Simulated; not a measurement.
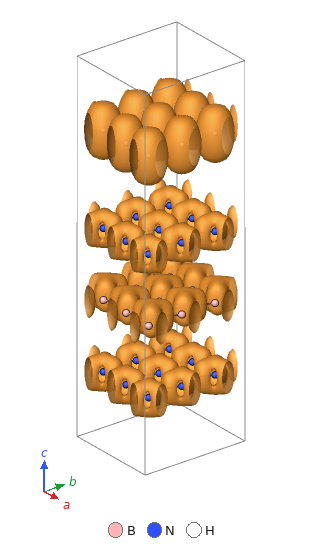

The picture shows: B$_{3}$HN$_{3}$ (slab). Isosurface of the electron localisation function at 0.75 (orange), seen slightly off an axis. Core shells and regions of very low density are left out. Sticks mark near contacts.

Spin-polarised.

Theory: DFT PBE+D3(BJ), scalar-relativistic, plane waves, PAW.

In a PAW calculation such maps are meaningful between the atoms, not at the nuclei.

Describe the localisation domains.

At this value the surface marks out one region around a hydrogen nucleus and three regions on N in which the atom's valence shell and bonds are merged, counted in one cell of 7 atoms. Counts are for one cell; the picture repeats the cell along the surface.

Values along some short contacts:
B–N (1.45 Å): the ELF peaks at about 0.95 between the atoms. H–H (2.51 Å): the ELF peaks at about 1 in the valence shell of H, 0.7 Å from its nucleus, and drops to about 0.05 between the two atoms.

How are the moments arranged in this solution?

A single local moment; site moments H: +0.8 μB in one cell of 7 atoms.

Cost: the PBE+D3(BJ) single point behind this (7 atoms in its input) needed 21 s of wall time on one thread of Arm Neoverse V1, with a peak memory of 0.38 GiB. Command: `dft run input.yaml --threads 1 --pin off --max-ram 2560MiB --backend cpu --events-out ev --progress --plain --runs-dir out`. The host was shared, and the program was a development build.
